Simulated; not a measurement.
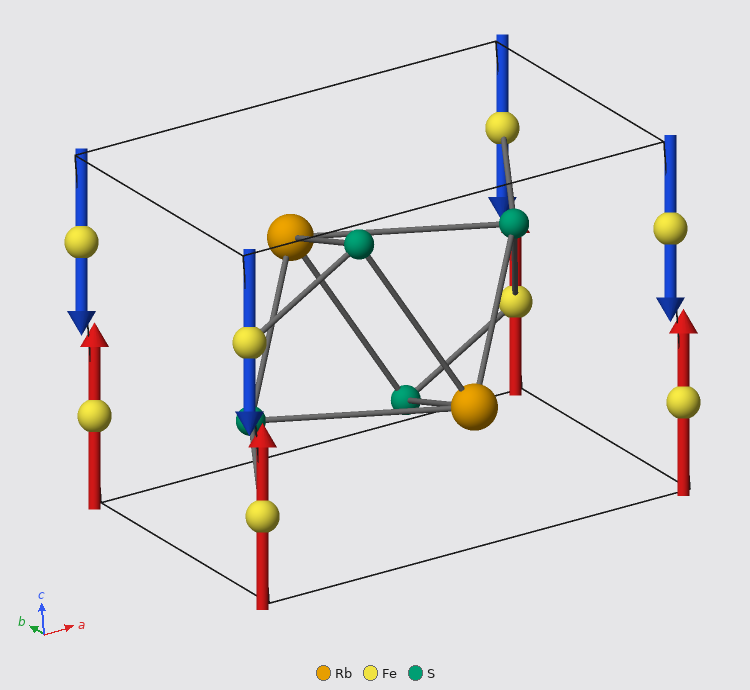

The image is a ball-and-stick drawing of a crystal, viewed slightly off an axis. The simulation cell is outlined; an atom on or near a face, edge or corner is repeated at each equivalent position. Arrows are the site magnetic moments above 0.25 μB (those induced on non-metal atoms are left out); longer means larger, and red and blue are up and down (without spin-orbit coupling the axis itself is arbitrary).

This is the lowest state found for RbFeS₂. Setup: unnamed code, DFT, PAW plane waves, r2SCAN; a cutoff energy of 500 eV, k-grid 3×3×4, tetrahedron occupations, collinear spins.

Q: Name the magnetic order and give the moments.

A: Antiferromagnetic (within this cell). Site moments: 1 Fe +3.4 μB and 1 Fe −3.4 μB. The net spin moment of the whole cell is 0.0 μB.

Provenance: an entry, possibly a prediction, of the Crystallography Open Database, scaled to 100.4 % of the listed volume; not relaxed. It was the input of a calculation with the program.

The run behind this (8 atoms in its input) needed 5.9 min of wall time on one thread (processor not recorded). The program was a development build.
